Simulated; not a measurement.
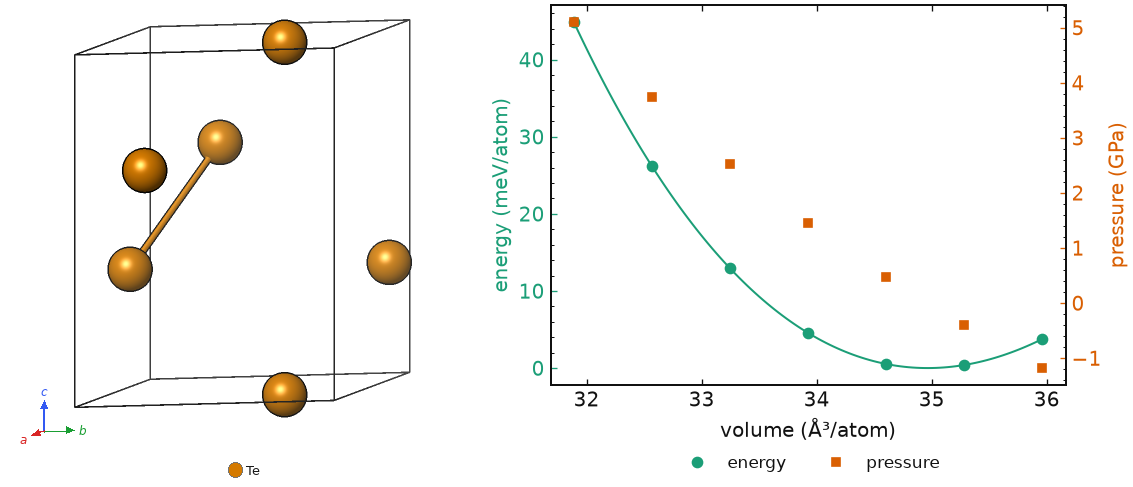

The plot gives the computed energy and pressure against volume for Te, space group P3_121 (No. 152). The conventional cell is drawn beside the plot.

Cell as given: a = 4.454 Å, b = 4.454 Å, c = 5.924 Å, α = 90.00°, β = 90.00°, γ = 120.00°; 3 atoms.

Computed with an electronic-structure code: plane-wave DFT, no spin polarisation; energies at scaled volumes of the given cell, shape and fractions fixed, counted from the fit's minimum, third-order Birch-Murnaghan fit. Level: PBE.

k mesh 7×7×5; occupations Fermi–Dirac; smearing width 0.05 eV; potentials built-in PAW; wave cutoff 420 eV; density cutoff 1680 eV.

Q: Give the fitted equation-of-state parameters.

A: A third-order Birch–Murnaghan fit gives V0 = 34.96 Å³/atom, B0 = 44.7 GPa and B′ = 4.6.

Q: How does the pressure vary with volume?

A: It falls from 5.10 GPa at volume 31.89 Å³/atom to −1.18 GPa at 35.96 Å³/atom, and changes sign near 34.97 Å³/atom.

Note: the atomic fractions, and in a volume scan the shape, are frozen while scaling, which makes layered, chain and framework solids too stiff.

The PBE equation of state behind this (3 atoms in its input) took 29 s of wall time on 2 threads of Intel Xeon 6975P-C (Granite Rapids). The host was shared, so the time is rough. The program was a development build.
